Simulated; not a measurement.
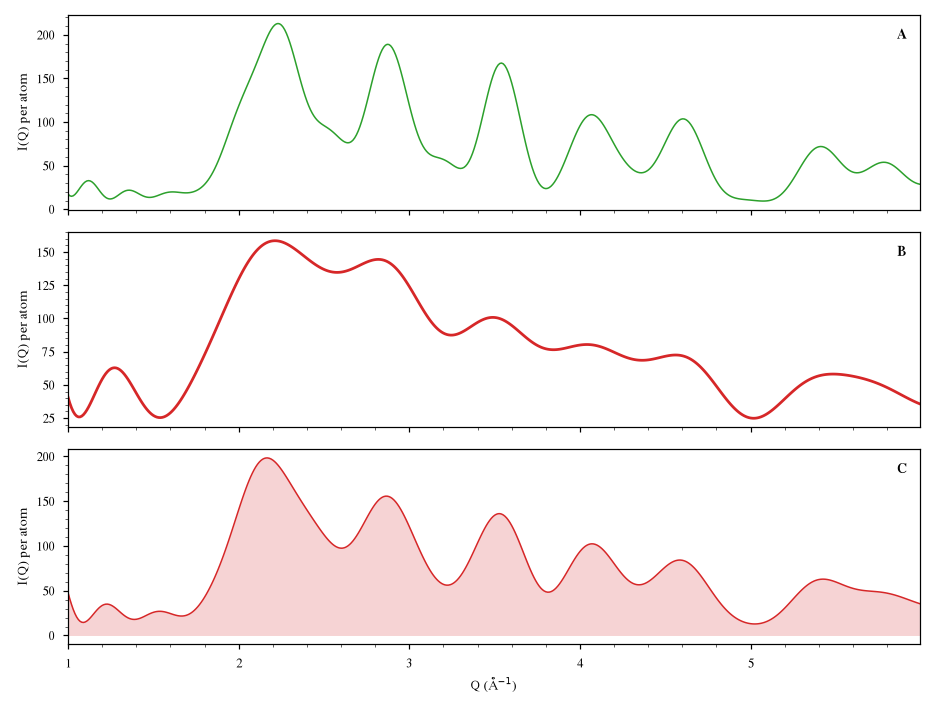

X-ray scattering of spheres cut from the crystal structure of Sc₂SO₂ (P6_3/mmc, a = 3.544 Å, b = 3.544 Å, c = 12.598 Å, α = 90.00°, β = 90.00°, γ = 120.00°), calculated atom by atom with the Debye equation (B = 0.5 Å², no relaxation of the surface). It is based on the geometry relaxed with the program, DFT, PAW plane waves, pbe.

**The spheres are 14, 20 and 28 Å across. Which curve is which?**

curve A: 28 Å (813 atoms); curve B: 14 Å (107 atoms); curve C: 20 Å (309 atoms). Peak widths go roughly as 2π/D, so the largest sphere has the sharpest peaks.

**Index the main peaks of the largest sphere.**

Q ≈ 2.23 Å⁻¹: 101 + 102; Q ≈ 2.87 Å⁻¹: 104 + 006; Q ≈ 3.54 Å⁻¹: 110; Q ≈ 4.07 Å⁻¹: 107 + 114; Q ≈ 4.60 Å⁻¹: 204 + 116.

The run behind this (10 atoms in its input) took 67 s of wall time on 2 threads of Arm Neoverse V1. The host was shared, and the program was a development build.
